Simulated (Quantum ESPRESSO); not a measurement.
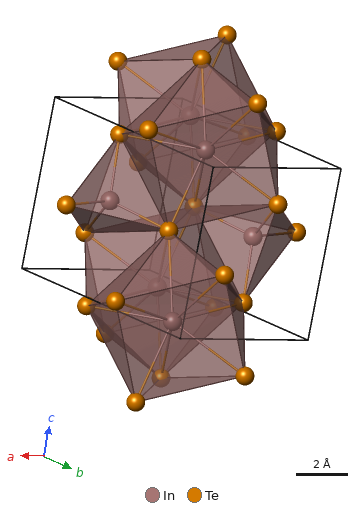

Starting structure of crystalline InTe (set up in I4/mcm). A polyhedral model of the cell of the calculation, seen from a free direction.

The run lets cell and atoms move.

Computed with Kohn-Sham DFT of a periodic cell, PBE, SSSP 1.3 efficiency PBE in Quantum ESPRESSO.

Input file:
```
&CONTROL
  calculation = 'vc-relax'
  prefix = 'pwscf'
  outdir = './tmp'
  pseudo_dir = './pseudo'
  tprnfor = .true.
  tstress = .true.
  disk_io = 'low'
  nstep = 40
  forc_conv_thr = 0.0004
  etot_conv_thr = 1d-05
/
&SYSTEM
  ibrav = 0
  nat = 8
  ntyp = 2
  ecutwfc = 55
  ecutrho = 440
  nbnd = 50
  occupations = 'smearing'
  smearing = 'fd'
  degauss = 0.00367493
/
&ELECTRONS
  conv_thr = 1.6d-09
  electron_maxstep = 120
  mixing_beta = 0.5
/
&IONS
  ion_dynamics = 'bfgs'
/
&CELL
  cell_dynamics = 'bfgs'
  press = 0
  press_conv_thr = 0.3
/
ATOMIC_SPECIES
In   114.8180 In.pbe-dn-rrkjus_psl.0.2.2.UPF
Te   127.6000 Te_pbe_v1.uspp.F.UPF
CELL_PARAMETERS angstrom
  -4.3088249300    4.3088249300    3.6005397500
   4.3088249300   -4.3088249300    3.6005397500
   4.3088249300    4.3088249300   -3.6005397500
ATOMIC_POSITIONS crystal
In     0.7500000000    0.7500000000    0.0000000000
In     0.2500000000    0.2500000000    0.0000000000
In     0.2500000000    0.7500000000    0.5000000000
In     0.7500000000    0.2500000000    0.5000000000
Te     0.6791762400    0.1791762500    0.8583524900
Te     0.1791762500    0.3208237500    0.5000000000
Te     0.8208237600    0.6791762400    0.5000000000
Te     0.3208237500    0.8208237600    0.1416475100
K_POINTS automatic
4 4 4 0 0 0
```

Run as
```bash
OMP_NUM_THREADS=1 mpirun -n 4 pw.x -nk 2 -in pw.in > pw.out
```

What does the optimiser find from here?

Answer. After 9 geometry steps the energy has fallen by 2.6 meV per atom. Largest force component: 0.19 eV/Å at the start, 0.0032 eV/Å at the end. Pressure: 0.70 GPa at the start and −0.01 GPa at the end. The largest moves relative to the cell, 0.037 Å, are those of Te atoms. In stays in place. Cell: a = b = c 7.078 → 7.085 Å (+0.1 %). Volume +0.3 %. Near-neighbour distances that change, for instance: In–Te 2.830 → 2.861 Å, In–Te 3.643 → 3.638 Å. The space group stays I4/mcm (No. 140). The run took 11 min on 4 threads of Arm Neoverse V1, on a shared host, peak memory 1.5 GiB.

The version of Quantum ESPRESSO was 7.5.
